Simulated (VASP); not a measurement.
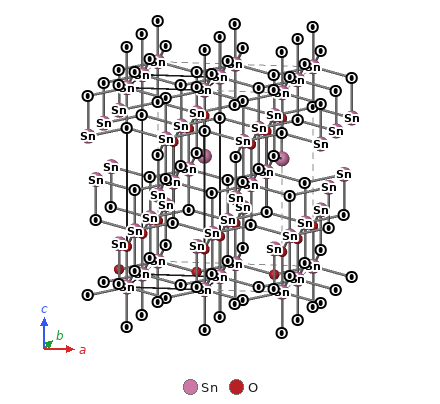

The compound is SnO₂ (space group I4_1/amd, No. 141), taken as coordinates from a relaxation with VASP, VASP Kohn-Sham DFT of a periodic cell, PBE, VASP PAW PBE potentials, recommended.

Bonds are taken as O–Sn below 2.4 Å. The graph is simplified in the usual way: terminal and isolated atoms are pruned, two-connected atoms become edges.

What kind of net remains, and which atoms are its nodes?

Answer. A binodal (3,6)-connected, three-periodic net: O is a 3-connected node; Sn is a 6-connected node, in the ratio 2:1.

Name the underlying net.

Answer. It is the ant net, known from anatase.

Is the net interpenetrated?

Answer. It is a single net, without interpenetration.

Give the first five terms of the coordination sequence (nodes one, two, three … edges away).

Answer. O: 3, 13, 16, 54, 42; Sn: 6, 8, 32, 28, 84.

How many nodes does the smallest cycle have?

Answer. Four.

The PBE cell relaxation behind this (6 atoms in its input) needed 20 min on one MPI rank of AMD EPYC 9R45 (Zen 5). Command: `mpirun -np 1 vasp_std > vasp.out`. The host was shared, so the time is rough.
